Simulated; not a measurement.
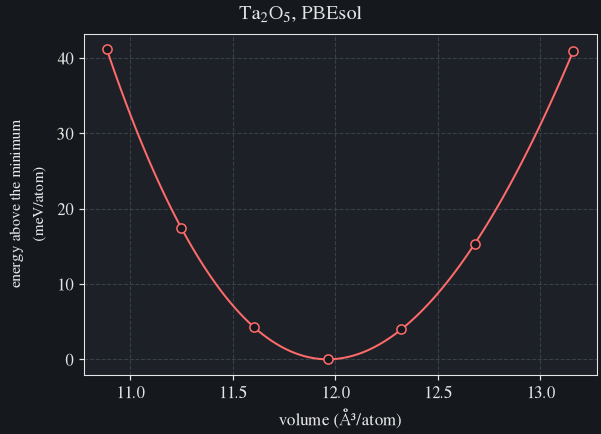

The plot gives the computed energy above the minimum against volume for Ta₂O₅, space group C2/c (No. 15).

The given structure:
```cif
data_structure
_symmetry_space_group_name_H-M 'P 1'
_symmetry_Int_Tables_number 1
_cell_length_a 6.8552
_cell_length_b 6.8552
_cell_length_c 5.5259
_cell_angle_alpha 102.797
_cell_angle_beta 102.797
_cell_angle_gamma 41.598
_cell_volume 167.50
loop_
_atom_site_label
_atom_site_type_symbol
_atom_site_fract_x
_atom_site_fract_y
_atom_site_fract_z
_atom_site_occupancy
Ta1 Ta 0.89513 0.38601 0.26743 1
Ta2 Ta 0.61399 0.10487 0.23257 1
Ta3 Ta 0.10487 0.61399 0.73257 1
Ta4 Ta 0.38601 0.89513 0.76743 1
O1 O 0.89698 0.10302 0.25000 1
O2 O 0.10302 0.89698 0.75000 1
O3 O 0.33642 0.44213 0.02256 1
O4 O 0.55787 0.66358 0.47744 1
O5 O 0.66358 0.55787 0.97744 1
O6 O 0.44213 0.33642 0.52256 1
O7 O 0.86564 0.72401 0.37195 1
O8 O 0.27599 0.13436 0.12805 1
O9 O 0.13436 0.27599 0.62805 1
O10 O 0.72401 0.86564 0.87195 1
```

Method: third-order Birch-Murnaghan fit to density functional energies at scaled volumes of the given relaxed cell, shape and atoms relaxed at each volume; energies count from the fitted minimum; plane waves with PAW datasets, Γ-centred k mesh. Level: PBEsol, no spin polarisation.

| setting | value |
| --- | --- |
| wave cutoff | 420 eV |
| k mesh | 6×6×4 |
| occupations | Gaussian |
| smearing width | 0.02 eV |

From this curve and the settings, what does the calculation give for the pressure and gap on the k mesh at the same points?

The pressure falls from 13.18 GPa at volume 10.887 Å³/atom to −10.52 GPa at 13.160 Å³/atom, and changes sign near 11.96 Å³/atom. The gap on the k mesh stays open and runs from 3.448 eV at volume 10.887 Å³/atom to 2.821 eV at 13.160 Å³/atom.

| volume (Å³/atom) | pressure (GPa) | gap on the k mesh (eV) |
| --- | --- | --- |
| 10.887 | 13.18 | 3.448 |
| 11.246 | 8.11 | 3.383 |
| 11.605 | 3.85 | 3.285 |
| 11.964 | −0.01 | 3.186 |
| 12.323 | −3.47 | 3.087 |
| 12.682 | −6.66 | 2.972 |
| 13.160 | −10.52 | 2.821 |

Wall times with 14 atoms in the input, where recorded: PBEsol cell relaxation, 76 s on 4 threads of Intel Xeon at 2.5 GHz (Skylake/Cascade Lake); PBEsol fixed-volume relaxation (6 runs), 3.3 to 5 min each on 4 threads of AMD EPYC (Zen 3). Launch command of the longest: `dft run input.yaml --threads 4 --pin off --max-ram 10240MiB --backend cpu --events-out ev --progress --plain --runs-dir out`. Each time covers all that its run computed. The hosts were shared, so the times are rough. The program was a development build.
